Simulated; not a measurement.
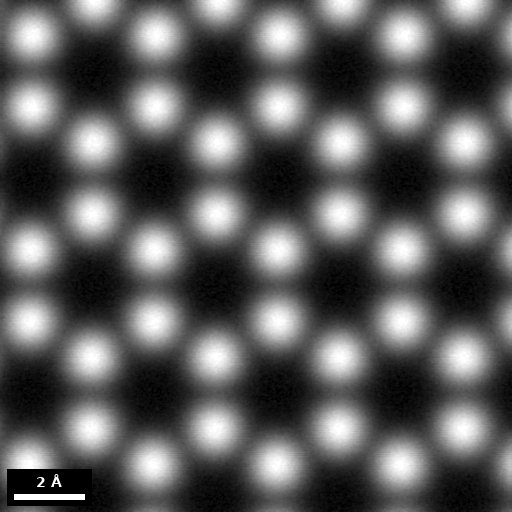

An image along [001] of one of the structures below (computed or model cells, partly hypothetical, each in its standard cell). Simulated incoherent Z contrast: every atom adds Z^1.7 spread by a probe of 1.09 Å full width; channelling and multiple scattering are left out. The probe carries 15 % of its weight in a tail 2.5 times as wide. The display is stretched by a gamma of 0.65; percentages refer to the linear signal. Shot noise and a slight drift were added.

A. Sr
Space group Im-3m (No. 229). a = 4.808 Å, b = 4.808 Å, c = 4.808 Å, α = 90.00°, β = 90.00°, γ = 90.00°
| atom | site | symmetry | x | y | z |
| --- | --- | --- | --- | --- | --- |
| Sr | 2a | m-3m | 0.0000 | 0.0000 | 0.0000 |

B. Fe
Space group Pm-3m (No. 221). a = 2.329 Å, b = 2.329 Å, c = 2.329 Å, α = 90.00°, β = 90.00°, γ = 90.00°
```json
{"atom": "Fe", "site": "1a", "symmetry": "m-3m", "x": "0.0000", "y": "0.0000", "z": "0.0000"}
```

C. Gd
Space group P6_3/mmc (No. 194). a = 3.541 Å, b = 3.541 Å, c = 5.649 Å, α = 90.00°, β = 90.00°, γ = 120.00°
```tsv
atom	site	symmetry	x	y	z
Gd	2c	-6m2	0.3333	0.6667	0.2500
```

D. Mg
Space group Fd-3m:1 (No. 227). a = 7.135 Å, b = 7.135 Å, c = 7.135 Å, α = 90.00°, β = 90.00°, γ = 90.00°
```json
{"atom": "Mg", "site": "8b", "symmetry": "-43m", "x": "0.2500", "y": "0.2500", "z": "0.7500"}
```

Which structure was imaged?

C, Gd. Along [001] the projected cells are A 3.40 × 3.40 Å, 90°; B 2.33 × 2.33 Å, 90°; C 3.54 × 3.54 Å, 120°; D 2.52 × 2.52 Å, 90°. The image repeats as C does.

Structure C: the end point of a relaxation with DFT, PBEsol, plane waves (420 eV) with PAW, scalar-relativistic.

Run times: 4 timed runs behind this took 0.89 to 51 s of wall time each, on 2 to 4 threads (processor not recorded). Of these: PBEsol relaxation, 51 s on 4 threads. The program was a development build.
